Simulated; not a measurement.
Geometry relaxation, with input and output: SnCl$_{2}$ (part 2 of 2)

The same run, continued: SnCl$_{2}$ (Pnma, 12 atoms in the cell); DFT PBEsol, scalar-relativistic, plane waves, PAW, no spin polarisation; cutoff 420 eV, 4×6×4 k-mesh, Gaussian smearing of 0.02 eV. The structure derives from an entry of the Crystallography Open Database.

Geometry of the input (Å; fractional positions):
```
7.3968  0.0000  0.0000
0.0000  4.2662  0.0000
0.0000  0.0000  8.8534
Sn 0.2343  0.2500  0.9137
Sn 0.7657  0.7500  0.0863
Sn 0.7343  0.2500  0.5863
Sn 0.2657  0.7500  0.4137
Cl 0.0216  0.2500  0.1580
Cl 0.9784  0.7500  0.8420
Cl 0.5216  0.2500  0.3420
Cl 0.4784  0.7500  0.6580
Cl 0.6419  0.2500  0.9230
Cl 0.3581  0.7500  0.0770
Cl 0.1419  0.2500  0.5770
Cl 0.8581  0.7500  0.4230
```

Output, continued:
```
--- Forces (eV/Å), atoms counted from 1 ---
  atom   1  Sn     0.00023179    -0.00000000     0.00073679
  atom   2  Sn    -0.00023179    -0.00000000    -0.00073679
  atom   3  Sn     0.00023179    -0.00000000    -0.00073679
  atom   4  Sn    -0.00023179    -0.00000000     0.00073679
  atom   5  Cl     0.00095836     0.00000000    -0.00028268
  atom   6  Cl    -0.00095836     0.00000000     0.00028268
  atom   7  Cl     0.00095836     0.00000000     0.00028268
  atom   8  Cl    -0.00095836     0.00000000    -0.00028268
  atom   9  Cl     0.00064232    -0.00000000     0.00010660
  atom  10  Cl    -0.00064232     0.00000000    -0.00010660
  atom  11  Cl     0.00064232    -0.00000000    -0.00010660
  atom  12  Cl    -0.00064232     0.00000000     0.00010660
  max |Σ_I F_I| component: 6.83e-18 eV/Å
--- Stress (GPa, compression-positive) ---
        2.463920       0.000000       0.000000
        0.000000       2.457788       0.000000
        0.000000       0.000000       2.448178
  P = ⅓ Tr σ = 2.4566 GPa (24.566 kbar)
--- Band table (eV; the first three rows and the last of 36) ---
  k-point 0: bands = ["-14.3896", "-14.3883", "-14.3793", "-14.3788", "-14.3780", "-14.3777", "-14.3761", "-14.3740", "-14.3734", "-14.3728", "-14.3727", "-14.3716", "-14.3663", "-14.3627", "-14.3625", "-14.3583", "-14.3580", "-14.3558", "-14.3537", "-14.3521", "-9.1538", "-8.6637", "-8.3301", "-8.3047", "-8.0674", "-7.9352", "-7.9301", "-7.7457", "-0.8052", "-0.3813", "-0.1925", "1.1662", "1.9609", "2.1689", "2.4459", "2.4566", "2.6832", "2.8264", "3.1199", "3.1890", "3.4074", "3.5104", "3.5278", "3.7717", "3.9228", "4.0551", "4.0633", "4.1014", "4.1297", "4.1509", "4.2131", "4.4818", "4.5707", "5.5030", "5.7155", "5.9438", "9.2093", "9.5420", "9.5577", "9.7396", "10.0397", "10.0579", "10.0860", "10.1461", "10.3368", "10.7693", "11.3303", "11.6459"]
  k-point 1: bands = ["-14.3894", "-14.3885", "-14.3794", "-14.3789", "-14.3777", "-14.3769", "-14.3764", "-14.3738", "-14.3736", "-14.3730", "-14.3729", "-14.3716", "-14.3659", "-14.3633", "-14.3619", "-14.3589", "-14.3576", "-14.3561", "-14.3535", "-14.3524", "-9.1056", "-8.7852", "-8.2860", "-8.2227", "-8.1036", "-8.0275", "-7.8428", "-7.7557", "-0.8095", "-0.4939", "0.0724", "1.0988", "2.0019", "2.0330", "2.0435", "2.5126", "2.6080", "2.9771", "3.0055", "3.3424", "3.4708", "3.5337", "3.6069", "3.7258", "3.7514", "3.9288", "4.1335", "4.1513", "4.1686", "4.2660", "4.4365", "4.4900", "4.7024", "5.5632", "5.6914", "5.8065", "9.1777", "9.5554", "9.6519", "9.6741", "9.8087", "9.9458", "9.9649", "10.2540", "10.5188", "10.9879", "11.1596", "11.5116"]
  k-point 2: bands = ["-14.3889", "-14.3889", "-14.3792", "-14.3792", "-14.3770", "-14.3770", "-14.3752", "-14.3752", "-14.3733", "-14.3733", "-14.3722", "-14.3722", "-14.3648", "-14.3648", "-14.3603", "-14.3603", "-14.3569", "-14.3569", "-14.3530", "-14.3530", "-8.9708", "-8.9708", "-8.2021", "-8.2021", "-8.1050", "-8.1050", "-7.7859", "-7.7859", "-0.7004", "-0.7004", "0.6469", "0.6469", "1.8568", "1.8568", "2.2353", "2.2353", "2.7790", "2.7790", "3.3349", "3.3349", "3.5233", "3.5233", "3.6111", "3.6111", "3.7781", "3.7781", "4.1633", "4.1633", "4.2302", "4.2302", "4.5114", "4.5114", "5.3392", "5.3392", "5.6615", "5.6615", "9.2381", "9.2381", "9.6715", "9.6715", "9.7895", "9.7895", "10.2283", "10.2283", "10.9474", "10.9474", "11.0741", "11.0741"]
  k-point 35: bands = ["-14.3957", "-14.3957", "-14.3957", "-14.3957", "-14.3738", "-14.3738", "-14.3738", "-14.3738", "-14.3673", "-14.3673", "-14.3673", "-14.3673", "-14.3611", "-14.3611", "-14.3611", "-14.3611", "-14.3553", "-14.3553", "-14.3553", "-14.3553", "-8.2854", "-8.2854", "-8.2854", "-8.2854", "-8.0500", "-8.0500", "-8.0500", "-8.0500", "-0.5938", "-0.5938", "-0.5938", "-0.5938", "1.8011", "1.8011", "1.8011", "1.8011", "2.6790", "2.6790", "2.6790", "2.6790", "2.9700", "2.9700", "2.9700", "2.9700", "4.2930", "4.2930", "4.2930", "4.2930", "4.5562", "4.5562", "4.5562", "4.5562", "5.4903", "5.4903", "5.4903", "5.4903", "9.7801", "9.7801", "9.7801", "9.7801", "10.7348", "10.7348", "10.7348", "10.7348", "11.3896", "11.3896", "11.3896", "11.3896"]
--- Relaxed structure (5 steps of the walk, 5 accepted, 1 SCFs on fresh bases) ---
  F+E_penalty+E_count = -32297.29945843 eV   max|allowed force component| = 9.584e-4 eV/Å   (the final SCF, on the basis selected at the relaxed cell)
  cell:  # Å, volume = 279.3761 Å³
    - [7.36770352539106, 0.0, 0.0]
    - [0.0, 4.3004625305856745, 0.0]
    - [0.0, 0.0, 8.81742815739299]
  atoms:
    - { symbol: Sn, position: [0.23530430487201684, 0.24999999999999997, 0.9074329412497635] }
    - { symbol: Sn, position: [0.7646956951279832, 0.7499999999999999, 0.09256705875023631] }
    - { symbol: Sn, position: [0.7353043048720168, 0.24999999999999997, 0.5925670587502362] }
    - { symbol: Sn, position: [0.26469569512798313, 0.7499999999999999, 0.4074329412497636] }
    - { symbol: Cl, position: [0.023981723651111213, 0.24999999999999997, 0.16150623156569383] }
    - { symbol: Cl, position: [0.9760182763488887, 0.7499999999999999, 0.8384937684343059] }
    - { symbol: Cl, position: [0.5239817236511113, 0.24999999999999997, 0.33849376843430595] }
    - { symbol: Cl, position: [0.47601827634888877, 0.7499999999999999, 0.6615062315656938] }
    - { symbol: Cl, position: [0.6420194625290245, 0.24999999999999997, 0.9254566634261092] }
    - { symbol: Cl, position: [0.3579805374709755, 0.7499999999999999, 0.07454333657389058] }
    - { symbol: Cl, position: [0.14201946252902445, 0.24999999999999997, 0.5745433365738905] }
    - { symbol: Cl, position: [0.8579805374709755, 0.7499999999999999, 0.4254566634261093] }
```

Trajectory as extended XYZ (Å, eV, eV/Å), 6 frames, from step=1 to step=6:
```
12
Lattice="7.3968 0.0000 0.0000 0.0000 4.2662 0.0000 0.0000 0.0000 8.8534" Properties=species:S:1:pos:R:3:forces:R:3 step=1 energy=-32297.27798 pressure_GPa=3.21
Sn    1.7328    1.0665    8.0896    0.0512   0.0000  -0.1381
Sn    5.6640    3.1996    0.7637   -0.0512   0.0000   0.1381
Sn    5.4312    1.0665    5.1904    0.0512   0.0000   0.1381
Sn    1.9656    3.1996    3.6629   -0.0512   0.0000  -0.1381
Cl    0.1597    1.0665    1.3993    0.0120   0.0000   0.1256
Cl    7.2371    3.1996    7.4541   -0.0120   0.0000  -0.1256
Cl    3.8581    1.0665    3.0274    0.0120   0.0000  -0.1256
Cl    3.5387    3.1996    5.8259   -0.0120   0.0000   0.1256
Cl    4.7483    1.0665    8.1716   -0.0280   0.0000  -0.0579
Cl    2.6485    3.1996    0.6818    0.0280   0.0000   0.0579
Cl    1.0499    1.0665    5.1084   -0.0280   0.0000   0.0579
Cl    6.3469    3.1996    3.7449    0.0280   0.0000  -0.0579
12
Lattice="7.4019 0.0000 0.0000 0.0000 4.2750 0.0000 0.0000 0.0000 8.8289" Properties=species:S:1:pos:R:3:forces:R:3 step=2 energy=-32297.29194 pressure_GPa=2.62
Sn    1.7268    1.0688    8.0449    0.0444   0.0000  -0.0468
Sn    5.6751    3.2063    0.7840   -0.0444   0.0000   0.0468
Sn    5.4278    1.0688    5.1985    0.0444   0.0000   0.0468
Sn    1.9741    3.2063    3.6304   -0.0444   0.0000  -0.0468
Cl    0.1900    1.0688    1.4391   -0.0403   0.0000  -0.0237
Cl    7.2119    3.2063    7.3898    0.0403   0.0000   0.0237
Cl    3.8910    1.0688    2.9754   -0.0403   0.0000   0.0237
Cl    3.5110    3.2063    5.8535    0.0403   0.0000  -0.0237
Cl    4.7453    1.0688    8.1535    0.0066   0.0000   0.0178
Cl    2.6566    3.2063    0.6754   -0.0066   0.0000  -0.0178
Cl    1.0443    1.0688    5.0898    0.0066   0.0000  -0.0178
Cl    6.3576    3.2063    3.7391   -0.0066   0.0000   0.0178
12
Lattice="7.3943 0.0000 0.0000 0.0000 4.2851 0.0000 0.0000 0.0000 8.8171" Properties=species:S:1:pos:R:3:forces:R:3 step=3 energy=-32297.29754 pressure_GPa=2.58
Sn    1.7347    1.0713    8.0197    0.0129   0.0000  -0.0325
Sn    5.6596    3.2138    0.7975   -0.0129   0.0000   0.0325
Sn    5.4319    1.0713    5.2060    0.0129   0.0000   0.0325
Sn    1.9624    3.2138    3.6111   -0.0129   0.0000  -0.0325
Cl    0.1819    1.0713    1.4267   -0.0156   0.0000  -0.0022
Cl    7.2124    3.2138    7.3904    0.0156   0.0000   0.0022
Cl    3.8791    1.0713    2.9818   -0.0156   0.0000   0.0022
Cl    3.5152    3.2138    5.8353    0.0156   0.0000  -0.0022
Cl    4.7427    1.0713    8.1522    0.0034   0.0000  -0.0012
Cl    2.6516    3.2138    0.6650   -0.0034   0.0000   0.0012
Cl    1.0455    1.0713    5.0735    0.0034   0.0000   0.0012
Cl    6.3488    3.2138    3.7436   -0.0034   0.0000  -0.0012
12
Lattice="7.3479 0.0000 0.0000 0.0000 4.3051 0.0000 0.0000 0.0000 8.8318" Properties=species:S:1:pos:R:3:forces:R:3 step=4 energy=-32297.29864 pressure_GPa=2.41
Sn    1.7288    1.0763    8.0086    0.0094   0.0000   0.0160
Sn    5.6191    3.2288    0.8231   -0.0094   0.0000  -0.0160
Sn    5.4027    1.0763    5.2390    0.0094   0.0000  -0.0160
Sn    1.9452    3.2288    3.5928   -0.0094   0.0000   0.0160
Cl    0.1787    1.0763    1.4242   -0.0071   0.0000   0.0067
Cl    7.1691    3.2288    7.4076    0.0071   0.0000  -0.0067
Cl    3.8527    1.0763    2.9917   -0.0071   0.0000  -0.0067
Cl    3.4952    3.2288    5.8401    0.0071   0.0000   0.0067
Cl    4.7158    1.0763    8.1719    0.0141   0.0000   0.0145
Cl    2.6321    3.2288    0.6599   -0.0141   0.0000  -0.0145
Cl    1.0419    1.0763    5.0757    0.0141   0.0000  -0.0145
Cl    6.3060    3.2288    3.7560   -0.0141   0.0000   0.0145
12
Lattice="7.3677 0.0000 0.0000 0.0000 4.3005 0.0000 0.0000 0.0000 8.8174" Properties=species:S:1:pos:R:3:forces:R:3 step=5 energy=-32297.29944 pressure_GPa=2.46
Sn    1.7337    1.0751    8.0012    0.0002   0.0000   0.0007
Sn    5.6341    3.2253    0.8162   -0.0002   0.0000  -0.0007
Sn    5.4175    1.0751    5.2249    0.0002   0.0000  -0.0007
Sn    1.9502    3.2253    3.5925   -0.0002   0.0000   0.0007
Cl    0.1767    1.0751    1.4241    0.0010   0.0000  -0.0003
Cl    7.1910    3.2253    7.3934   -0.0010   0.0000   0.0003
Cl    3.8605    1.0751    2.9846    0.0010   0.0000   0.0003
Cl    3.5072    3.2253    5.8328   -0.0010   0.0000  -0.0003
Cl    4.7302    1.0751    8.1601    0.0006   0.0000   0.0001
Cl    2.6375    3.2253    0.6573   -0.0006   0.0000  -0.0001
Cl    1.0464    1.0751    5.0660    0.0006   0.0000  -0.0001
Cl    6.3213    3.2253    3.7514   -0.0006   0.0000   0.0001
12
Lattice="7.3677 0.0000 0.0000 0.0000 4.3005 0.0000 0.0000 0.0000 8.8174" Properties=species:S:1:pos:R:3:forces:R:3 step=6 energy=-32297.29946 pressure_GPa=2.46
Sn    1.7337    1.0751    8.0012    0.0002   0.0000   0.0007
Sn    5.6341    3.2253    0.8162   -0.0002   0.0000  -0.0007
Sn    5.4175    1.0751    5.2249    0.0002   0.0000  -0.0007
Sn    1.9502    3.2253    3.5925   -0.0002   0.0000   0.0007
Cl    0.1767    1.0751    1.4241    0.0010   0.0000  -0.0003
Cl    7.1910    3.2253    7.3934   -0.0010   0.0000   0.0003
Cl    3.8605    1.0751    2.9846    0.0010   0.0000   0.0003
Cl    3.5072    3.2253    5.8328   -0.0010   0.0000  -0.0003
Cl    4.7302    1.0751    8.1601    0.0006   0.0000   0.0001
Cl    2.6375    3.2253    0.6573   -0.0006   0.0000  -0.0001
Cl    1.0464    1.0751    5.0660    0.0006   0.0000  -0.0001
Cl    6.3213    3.2253    3.7514   -0.0006   0.0000   0.0001
```

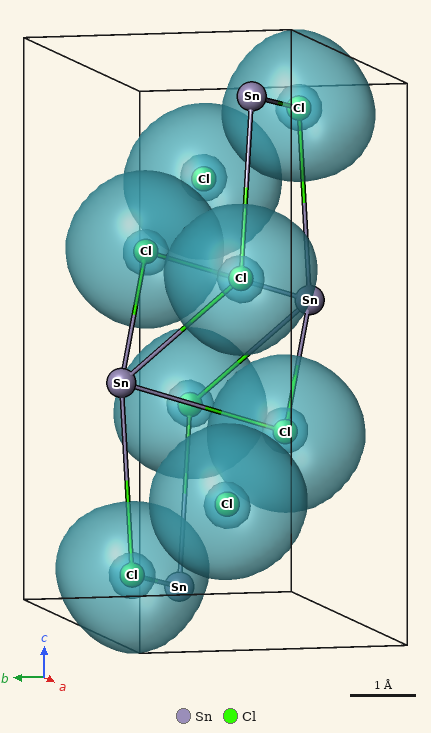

Figure 1. Isosurface of the electron localisation function at 0.65 (cyan), seen at an oblique angle. Only the valence region is drawn (cores and ρ < 0.01 e/Å³ removed). Sticks mark near contacts. The outline is the cell set on symmetry axes. Along the contacts the grid gives the following. Sn–Cl (2.73 Å): the ELF peaks at about 0.85 in the valence shell of Cl, 0.8 Å from its nucleus, and drops to about 0.20 between the two atoms. Sn–Cl (2.94 Å): the ELF peaks at about 0.90 in the valence shell of Cl, 0.8 Å from its nucleus, and drops to about 0.20 between the two atoms. The plotted fields are those of the smooth pseudo-waves, so they aren't physical inside the PAW spheres.

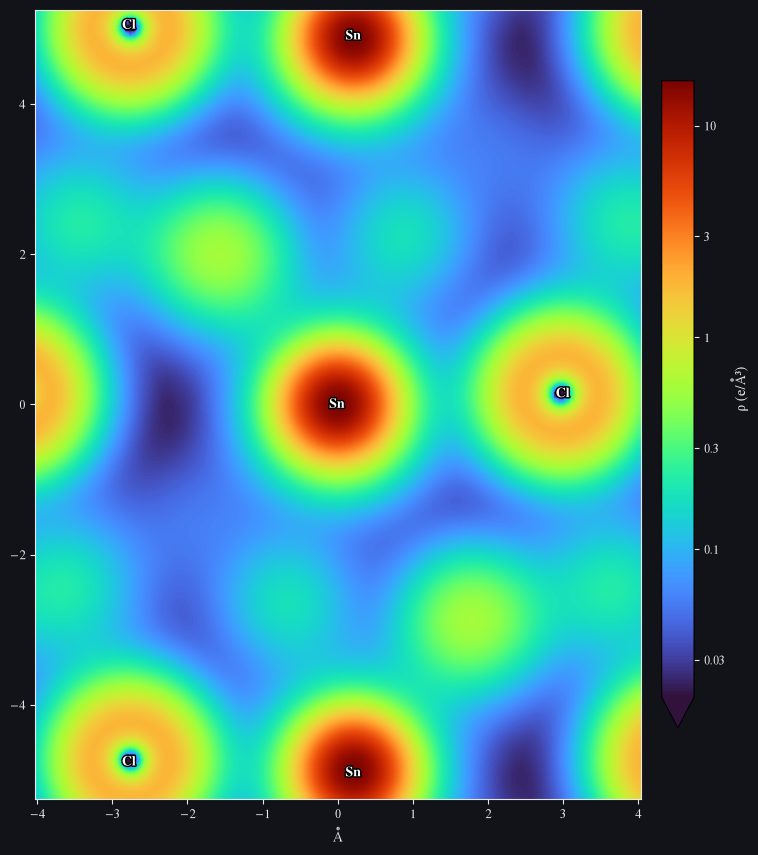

Figure 2. Valence charge density (pseudo) on the (011̄) plane of the conventional cell. The section cuts through Sn and Cl sites. Sn–Cl (3.00 Å): ρ is about 0.18 e/Å³ halfway. Away from the nuclei the density in this plane falls to 0.02 e/Å³ at its lowest.

Summary:

| quantity | value |
| --- | --- |
| outcome | converged |
| space group (tolerance 0.01 Å) | Pnma (62) |
| electrons treated | 112 |
| free energy | −32297.2995 eV |
| Fermi energy | 7.543 eV |
| gap on the k-point mesh | 2.91 eV |
| pressure | 2.46 GPa |
| final volume | 279.38 Å³ |
| largest force (length of the vector) at the end | 0.001 eV/Å |
| final cell | a = 7.368 Å, b = 4.300 Å, c = 8.817 Å, α = 90.00°, β = 90.00°, γ = 90.00° |
| hardware | 4 threads of Intel Xeon @ 2.50GHz (Skylake/Cascade Lake), 189 GiB of memory available, shared host |
| wall time | 3 min (CPU time 11 min) |
| peak memory | 1.1 GiB |
